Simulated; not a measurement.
Consider NaZn$_{24}$O$_{24}$ (cell charge +1, with a compensating background) (cell with a defect).

NaZn$_{24}$O$_{24}$ (cell charge +1, with a compensating background) (cell with a defect), 49 atoms, a = 8.43 Å, b = 8.43 Å, c = 8.43 Å, α = 84.74°, β = 84.74°, γ = 84.74°.

Theory: DFT PBE, scalar-relativistic, plane waves, PAW.

Q: What will maps of the valence pseudo-density and electron localisation function show?

A: Zn–O (1.97 Å): ρ is about 0.61 e/Å³ halfway; the ELF peaks at about 0.85 in the valence shell of O, 0.6 Å from its nucleus, and is about 0.25 at the midpoint; no shared electron pair shows on this line.
Zn–O (2.00 Å): ρ is about 0.56 e/Å³ halfway; the ELF peaks at about 0.85 in the valence shell of O, 0.6 Å from its nucleus, and is about 0.25 at the midpoint (no shared electron pair shows on this line).

Q: Does the calculation give a band gap?

A: It is gapped, with a Kohn–Sham gap of 2.0 eV at the computed k-points (the band edges may lie off the mesh, which would make the gap smaller).

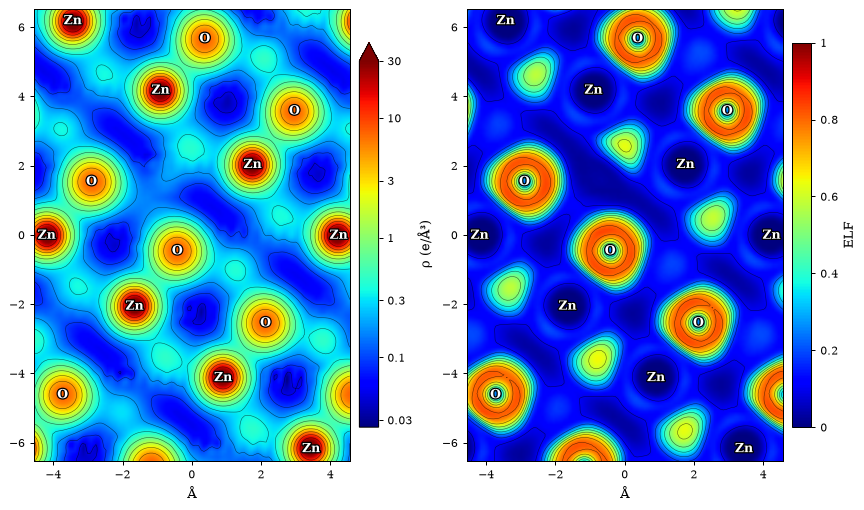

Computed valence pseudo-density and electron localisation function on the (011̄) plane of the calculation cell, in this order. Atoms just off the plane (Zn, 0.9 Å away and O, 0.9 Å away) can leave unmarked features too.

Core electrons are frozen (PAW), and the valence fields are smoothed inside the atomic spheres.

A run of the PBE relaxation behind this (49 atoms in its input) needed 80 s of wall time on 4 threads of Arm Neoverse V1, with a peak memory of 1.8 GiB. Launch command: `dft run input.yaml --threads 4 --pin off --max-ram 6144MiB --backend cpu --events-out ev --progress --plain --runs-dir out`. The host was shared, and the program was a development build.
